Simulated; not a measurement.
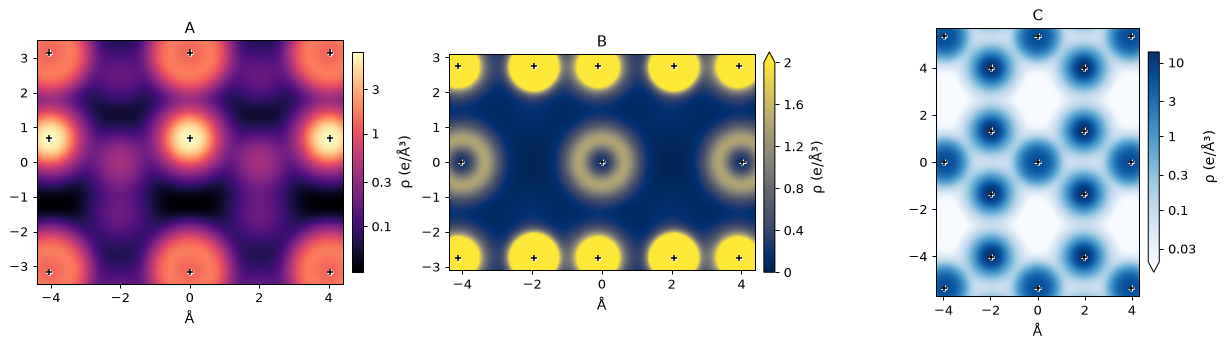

The valence charge density (pseudo) of 3 systems, each on a plane through atoms (crosses mark nuclei in the plane).

All numbers below come from DFT, r2SCAN, plane waves, PAW.

System 1: BaTiO3, the (110) plane of the conventional cell. Space group P4mm; a structure from a database of computed crystals, not necessarily the ambient phase; started from the database structure prototype, which need not be the ambient phase; changed on purpose from its base cell (hydrostatic strain -2.0%); computed pressure about 10 GPa in this cell; computed without spin polarisation.

System 2: CaF2, the (010) plane of the conventional cell. Space group I4/mmm; started from the fluorite prototype, which need not be the ambient phase; changed on purpose from its base cell (epitaxial xy strain +3.0%); computed pressure about −4 GPa in this cell.

```yaml
crystal:
  lattice:
    - [2.80118, -2.80118, 0.00000]
    - [2.80118, 2.80118, 0.00000]
    - [0.00000, 0.00000, 5.35564]
  atoms:
    - { symbol: Ca, position: [0.00000, 0.00000, 0.00000] }
    - { symbol: Ca, position: [0.50000, 0.50000, 0.50000] }
    - { symbol: F, position: [0.00000, 0.50000, 0.25000] }
    - { symbol: F, position: [0.50000, 0.00000, 0.75000] }
    - { symbol: F, position: [0.50000, 0.00000, 0.25000] }
    - { symbol: F, position: [0.00000, 0.50000, 0.75000] }
```

System 3: La2O3, the (010) plane of the conventional cell. Space group P-3m1; a structure from a database of computed crystals, not necessarily the ambient phase; started from the database structure prototype, which need not be the ambient phase; changed on purpose from its base cell (hydrostatic strain +3.0%); computed pressure about −9 GPa in this cell.

```
CELL_PARAMETERS angstrom
4.05315 0.00000 0.00000
-2.02658 3.51013 0.00000
0.00000 0.00000 6.31001
ATOMIC_POSITIONS crystal
La 0.66667 0.33333 0.74794
La 0.33333 0.66667 0.25206
O 0.66667 0.33333 0.35616
O 0.33333 0.66667 0.64384
O 0.00000 0.00000 0.00000
```

Q: Match each panel to its system.

A: Panel A is system 3, La2O3: the plane holds La and O. La–O (2.47 Å): ρ is about 0.4 e/Å³ halfway. Panel B is system 1, BaTiO3: the plane holds Ba, Ti and O. Ti–O (1.85 Å): the density is about 0.93 e/Å³ at the midpoint. Panel C is system 2, CaF2: the plane holds Ca and F. Ca–F (2.39 Å): ρ is about 0.2 e/Å³ halfway.

Timing: 3 timed runs behind this (r2SCAN single point; inputs of 3 to 5 atoms) took 2.7 to 16 s of wall time each, on 2 threads of AMD EPYC 7R13 (Zen 3). Launch command: `dft run input.yaml --threads 2 --pin off --max-ram 20275MiB --backend cpu --events-out ev --progress --plain --runs-dir out`. The hosts were shared, so the times are rough. The program was a development build.
